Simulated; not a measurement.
Input file:

```
crystal:
  lattice:
    - [-1.44279332, 1.44279332, 1.37608145]
    - [1.44279332, -1.44279332, 1.37608145]
    - [1.44279332, 1.44279332, -1.37608145]
  atoms:
    - { symbol: Cu, position: [0.0, 0.0, 0.0] }
basis:
  ecutwfc: 420
kpoints:
  mp_grid: { grid: [20, 20, 20] }
hamiltonian:
  xc: pbesol
scf:
  occupations: { method: gaussian, width: 0.1 }
output:
  forces: true
  stress: true
  eigenvalues: true
  write_density: true
  write_potential: true
  elf: true
  volumetric_format: npy
relax:
  adjacent_minimum: "off"
  f_tol: 0.01
  max_steps: 60
  cell: { stress_tol: 0.05 }
```

Run with:

```sh
dft run input.yaml --threads 1 --pin off --max-ram 2560MiB --backend cpu --events-out ev --progress --plain --runs-dir out
```

Below, planes, directions and counts refer to the conventional cell (a = 2.89 Å, b = 2.89 Å, c = 2.72 Å, α = 90.00°, β = 90.00°, γ = 90.00°).

The fields are those of the relaxed geometry.

Space group I4/mmm; a structure from a database of computed crystals, not necessarily the ambient phase; computed without spin polarisation.

These are results of DFT PBEsol, scalar-relativistic, plane waves, PAW, not measurements.

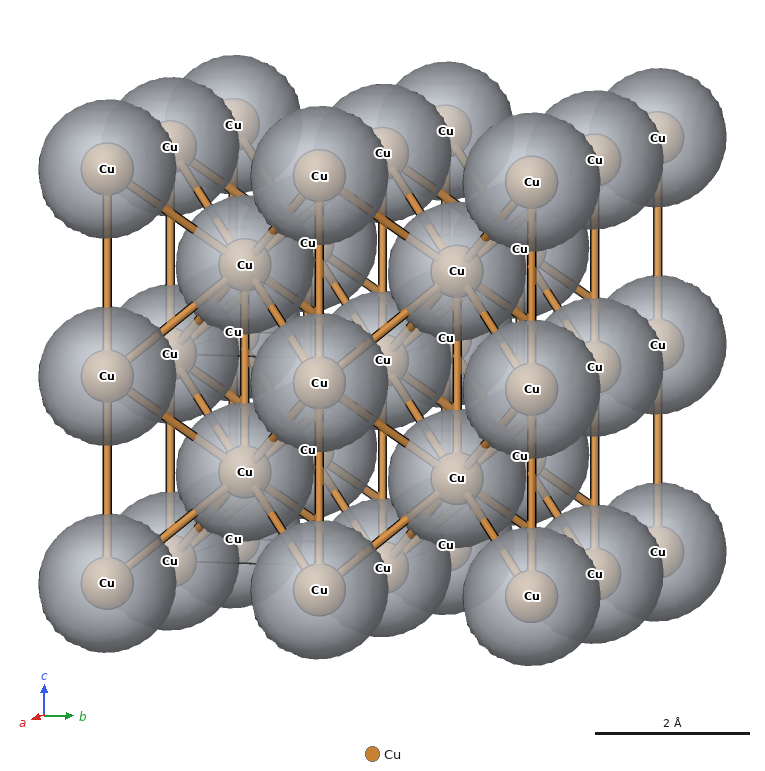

Cu. Isosurface of the valence pseudo-density at 0.6 e/Å³ (grey), seen slightly off an axis. Sticks mark near contacts.

Which contacts does the surface bridge?

Answer. At this value the density breaks into separate islands; it holds about 85 % of the electrons treated as valence (semicore included). It bridges none of the near contacts. It is pinched off along the shortest Cu–Cu (2.45 Å) and Cu–Cu (2.72 Å) contacts. On the grid the lowest density along these lines, outside the cores, is 0.31 e/Å³ (Cu–Cu, 2.45 Å) and 0.24 e/Å³ (Cu–Cu, 2.72 Å).

Time and hardware: the PBEsol cell relaxation behind this took 99 s of wall time on one thread of AMD EPYC (Zen 3), with a peak memory of 0.44 GiB. The host was shared, so the time is rough. The program was a development build.
